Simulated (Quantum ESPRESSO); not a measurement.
# A series of single points on K₂Se

System: K₂Se (Fm-3m, 3 atoms in the cell).
Method: Kohn-Sham DFT of a periodic cell, PBE, SSSP 1.3 efficiency PBE, no spin polarisation (Quantum ESPRESSO 7.5).

The 7 runs differ only in the geometry, by an even scaling of the cell at fixed fractional positions. The structure derives from an entry of the Crystallography Open Database.

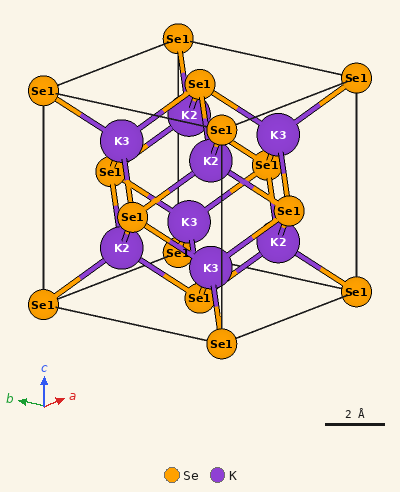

Figure 1. The structure of run 4 (ball-and-stick view of the cell 4 times as large as that of the calculation, set on its symmetry axes, seen at an oblique angle; atoms are numbered from 1 in the order of the input).

### The input of run 4
```
&CONTROL
  calculation = 'scf'
  prefix = 'pwscf'
  outdir = './tmp'
  pseudo_dir = './pseudo'
  tprnfor = .true.
  tstress = .true.
  disk_io = 'low'
/
&SYSTEM
  ibrav = 0
  nat = 3
  ntyp = 2
  ecutwfc = 60
  ecutrho = 480
  nbnd = 19
  occupations = 'smearing'
  smearing = 'fd'
  degauss = 0.00367493
/
&ELECTRONS
  conv_thr = 6d-10
  electron_maxstep = 120
  mixing_beta = 0.5
/
ATOMIC_SPECIES
Se    78.9710 Se_pbe_v1.uspp.F.UPF
K     39.0983 K.pbe-spn-kjpaw_psl.1.0.0.UPF
CELL_PARAMETERS angstrom
   0.0000000000    3.8380000000    3.8380000000
   3.8380000000    0.0000000000    3.8380000000
   3.8380000000    3.8380000000    0.0000000000
ATOMIC_POSITIONS crystal
Se     0.0000000000    0.0000000000    0.0000000000
K      0.7500000000    0.7500000000    0.7500000000
K      0.2500000000    0.2500000000    0.2500000000
K_POINTS automatic
6 6 6 0 0 0
```

### File pp_density.in of run 4
```
&INPUTPP
  prefix = 'pwscf'
  outdir = './tmp'
  filplot = 'density.dat'
  plot_num = 0
/
&PLOT
  nfile = 1
  filepp(1) = 'density.dat'
  iflag = 3
  output_format = 6
  fileout = 'density.cube'
/
```

### File pp_potential.in of run 4
```
&INPUTPP
  prefix = 'pwscf'
  outdir = './tmp'
  filplot = 'potential.dat'
  plot_num = 11
/
&PLOT
  nfile = 1
  filepp(1) = 'potential.dat'
  iflag = 3
  output_format = 6
  fileout = 'potential.cube'
/
```

Command:
```bash
OMP_NUM_THREADS=1 pw.x -in pw.in > pw.out
OMP_NUM_THREADS=1 pp.x -in pp_density.in > pp_density.out
OMP_NUM_THREADS=1 pp.x -in pp_potential.in > pp_potential.out
```

Run 6 has the same physical settings and fractional positions; its lattice vectors (Å) are:
```
   0.000000    3.888506    3.888506
   3.888506    0.000000    3.888506
   3.888506    3.888506    0.000000
```

### Results, with one run withheld

| run | volume per atom (Å³) | free energy per atom, from the lowest run given (meV) | pressure (GPa) | gap on the mesh (eV) |
| --- | --- | --- | --- | --- |
| 1 | 35.428 | 16.37 | 1.70 | 2.29 |
| 2 | 36.182 | 9.36 | 1.24 | 2.24 |
| 3 | 36.936 | 4.43 | 0.82 | 2.20 |
| 4 | 37.690 | 1.37 | 0.44 | 2.15 |
| 5 | 38.444 | 0.00 | 0.10 | 2.11 |
| 6 | 39.197 | ? | ? | ? |
| 7 | 39.951 | 1.64 | −0.48 | 2.03 |

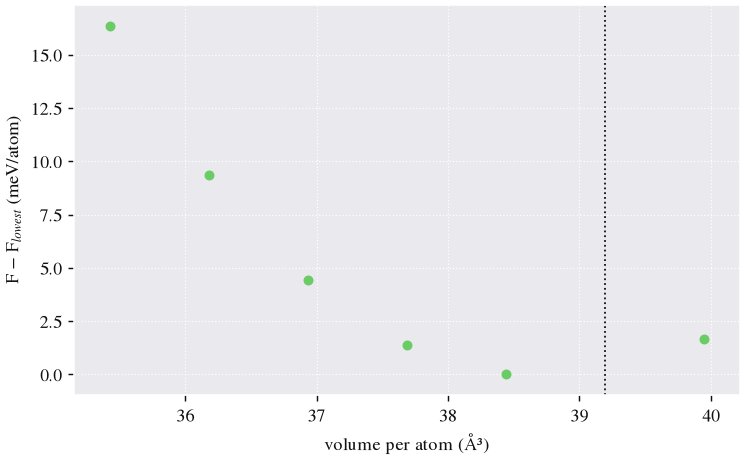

Figure 2. Free energy per atom of the runs given; the dotted line marks run 6.

What should run 6 give?

A cubic polynomial in V^(−2/3) (the Birch–Murnaghan form), fitted to the 6 runs given, misses them by under 0.01 meV per atom. With x = V^(−2/3) − 0.08943 Å⁻², it reads F = 2.3707 + 2383.6 x + 5.7332e+05 x² + 1.299e+06 x³ (meV per atom). At run 6 it gives 0.14 meV per atom, and the run itself gives 0.14. The slope of the fit gives a pressure −dF/dV of −0.18 GPa there, and the run prints −0.20 GPa. The fit has its minimum at 38.744 Å³ per atom, where V d²F/dV² gives 15.8 GPa: the bulk modulus at this level, since symmetry fixes the shape and the positions. The gap on the mesh goes, without turning, from 2.29 eV in run 1 to 2.03 eV in run 7; run 6 has 2.07 eV. These are gaps of this functional on this mesh, which can miss the band edges; they aren't the measured gap.

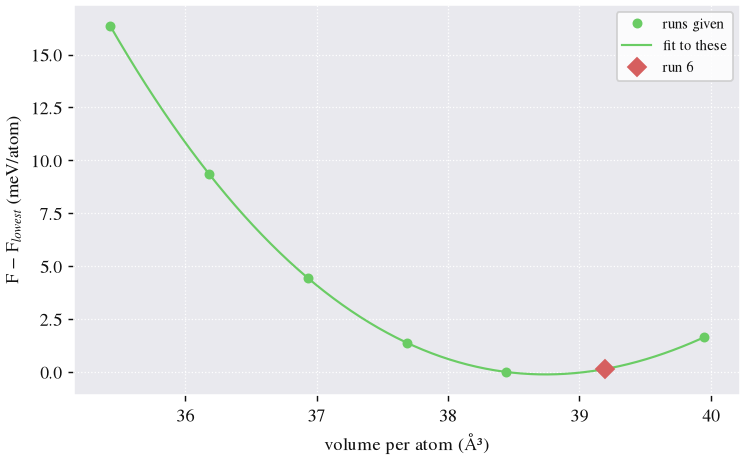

Figure 3. The fit and the withheld run.

### Some lines of the output (run 6)
```
[...]
     number of k points=    16  Fermi-Dirac smearing, width (Ry)=  0.0037
     total energy              =    -269.79938877 Ry
     total energy              =    -269.86424237 Ry
     total energy              =    -269.86836475 Ry
     total energy              =    -269.86864029 Ry
     total energy              =    -269.86869601 Ry
     total energy              =    -269.86870311 Ry
     total energy              =    -269.86870354 Ry
     total energy              =    -269.86870359 Ry
     the Fermi energy is     3.3087 ev
!    total energy              =    -269.86870359 Ry
     The total energy is F=E-TS. E is the sum of the following terms:
     Computing stress (Cartesian axis) and pressure
          total   stress  (Ry/bohr**3)                   (kbar)     P=       -2.01
```

Cost: 7 timed runs behind this (PBE single point; inputs of 3 atoms) needed 68 to 91 s of wall time each (median 81 s), on one thread of Arm Neoverse V1. The hosts were shared with other jobs, which can slow a run.
